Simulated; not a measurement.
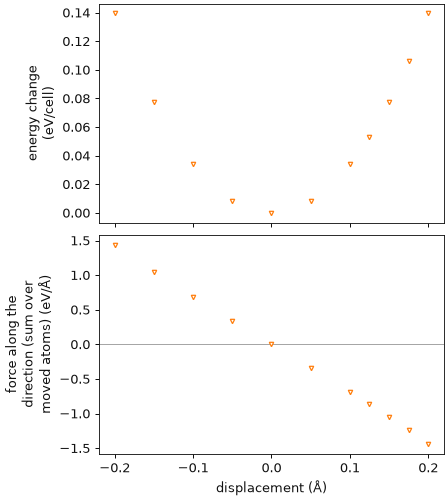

Plotted: energy change and force along the direction (sum over moved atoms) against displacement for BaTiO₃, space group Pm-3m (No. 221).

Starting cell:
```
CELL_PARAMETERS angstrom
3.99404 0.00000 0.00000
0.00000 3.99404 0.00000
0.00000 0.00000 3.99404
ATOMIC_POSITIONS crystal
Ba 0.50000 0.50000 0.50000
Ti 0.00000 0.00000 0.00000
O 0.50000 0.00000 0.00000
O 0.00000 0.50000 0.00000
O 0.00000 0.00000 0.50000
```

Method: all atoms of one element of a crystal moved along a line, all else fixed, by plane-wave density functional theory with PAW datasets, free energies less that of the undisturbed cell; scalar-relativistic. Level: r2SCAN, no spin polarisation.

| setting | value |
| --- | --- |
| wave cutoff | 500 eV |
| k mesh | 8×8×8 |
| occupations | Gaussian |
| smearing width | 0.05 eV |
| k shift | (0, 0, 0) (mesh steps) |
| start | relaxed |
| moved element | Ba |
| direction | (0.7071, −0.7071, 0) (Cartesian unit vector) |

The points at displacement −0.15, −0.05, 0.1 and 0.2 follow from computed ones by symmetry.

Does the undistorted structure sit at the bottom of the curve?

Yes: the energy rises on both sides of the starting structure, which is therefore a minimum along this path.

What does the force along the direction (sum over moved atoms) do across the range?

It falls from 1.44 eV/Å at displacement −0.200 Å to −1.44 eV/Å at 0.200 Å, and changes sign near 0.000 Å.

What does the calculation give for the harmonic force constant k (E = k x²/2 near the start)?

6.74 eV/Å².

Timing: 7 of the runs behind this (r2SCAN single point; inputs of 5 atoms) needed 10 to 65 s of wall time each (median 49 s), on one thread of AMD EPYC (Zen 3). Launch command: `dft run input.yaml --threads 1 --pin off --max-ram 2560MiB --backend cpu --events-out ev --progress --plain --runs-dir out`. The hosts were shared with other jobs. The program was a development build.
